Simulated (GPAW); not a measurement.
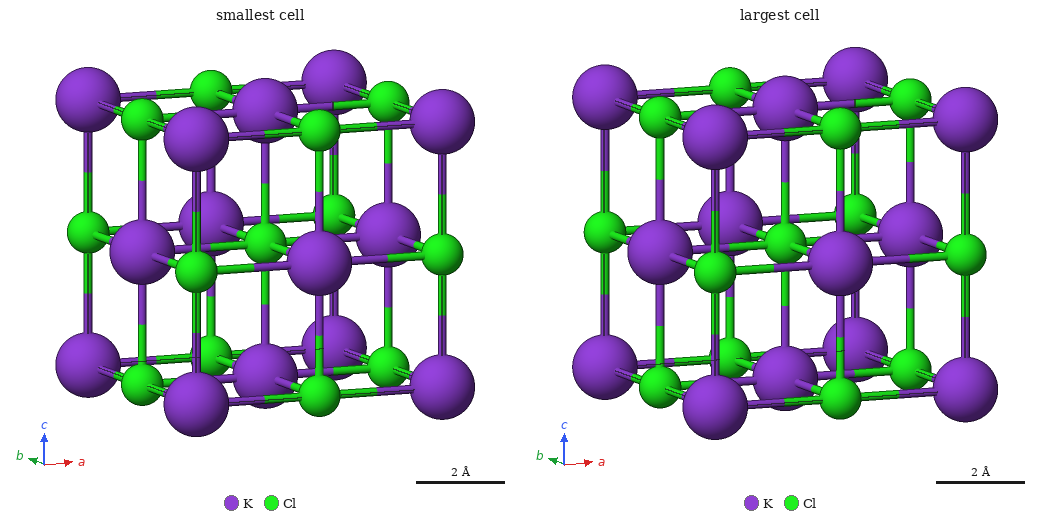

KCl, rock salt (NaCl type), space group Fm-3m (No. 225), relaxed (cell and atoms, zero pressure) with five choices of dispersion term on top of PBEsol; the smallest and the largest of the relaxed conventional cells are drawn to one scale (sticks follow a distance rule). The start was a structure as deposited in the Crystallography Open Database.

Alike in all runs: GPAW 26.7.0; functional PBEsol; potentials PAW data sets generated in the run's folder for this functional; cutoff 600 eV; k mesh 7 × 7 × 7 on the run's cell of 2 atoms; occupations fermi-dirac, width 0.05 eV; no spin polarisation; no spin-orbit coupling.

```tsv
level	volume (Å³/atom)	a (Å)	gap (eV)
D4	29.61	6.188	5.19
D3	30.25	6.232	5.12
D3(BJ)	?	?	?
none	30.26	6.232	5.12
D3(BJ)-ATM	28.86	6.135	5.28
```

> Fill in the row of D3(BJ).

Volume 28.71 Å³/atom; a 6.124 Å; gap 5.30 eV. That is the smallest volume of all.

> Order the levels by the relaxed volume, smallest first.

D3(BJ) (28.71 Å³/atom), D3(BJ)-ATM (28.86 Å³/atom), D4 (29.61 Å³/atom), D3 (30.25 Å³/atom), none (30.26 Å³/atom). Rows within a few tenths of a per cent can't be told apart.

Gaps are the least found on the k-mesh, which misses some points of high symmetry; where the band edges lie there, the true gap is smaller, at times by an eV.

Caveat: later steps reuse the first step's grids.

Time and hardware: 5 timed runs behind this (inputs of 2 atoms) needed 22 to 38 s of wall time each (median 31 s), on one thread of Intel Xeon 6975P-C (Granite Rapids). Among them: PBEsol cell relaxation, 22 s; PBEsol+D3 cell relaxation, 24 s; PBEsol+D3(BJ) cell relaxation, 33 s; PBEsol+D4 cell relaxation, 38 s. Each time covers all that its run computed. The hosts were shared with other jobs.
